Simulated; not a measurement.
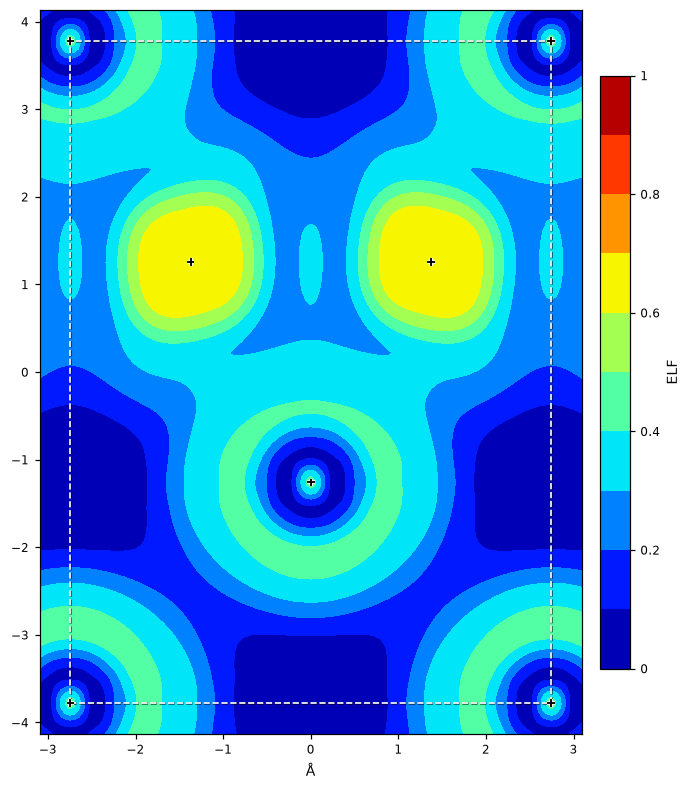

The ELF on a plane through atoms (crosses mark nuclei in the plane).

Method: DFT PBEsol, scalar-relativistic, plane waves, PAW.

Candidates:
A. TaCo3, a = 3.59 Å, b = 3.59 Å, c = 3.59 Å, α = 90.00°, β = 90.00°, γ = 90.00°. Space group Pm-3m; computed without spin polarisation.
B. BiPt, a = 4.36 Å, b = 4.36 Å, c = 5.49 Å, α = 90.00°, β = 90.00°, γ = 120.00°. Space group P6₃/mmc.
C. Ge, a = 9.85 Å, b = 9.85 Å, c = 5.86 Å, α = 90.00°, β = 90.00°, γ = 120.00°. Space group R-3; a structure from a database of computed crystals, not necessarily the ambient phase.

### Which candidate gave the map?

Candidate B: BiPt on the (110) plane of the conventional cell, which holds Bi and Pt. Pt–Pt (2.74 Å): the ELF is about 0.35 at the midpoint (no shared electron pair shows on this line). Bi–Pt (2.87 Å): the ELF is about 0.35 at the midpoint (no localised pair shows between them).

Cost: 3 timed runs behind this (inputs of 4 to 8 atoms) took 41 s to 1.8 min of wall time each, on 1 to 2 threads of various Arm Neoverse and Intel Xeon processors. The hosts were shared, and the program was a development build.
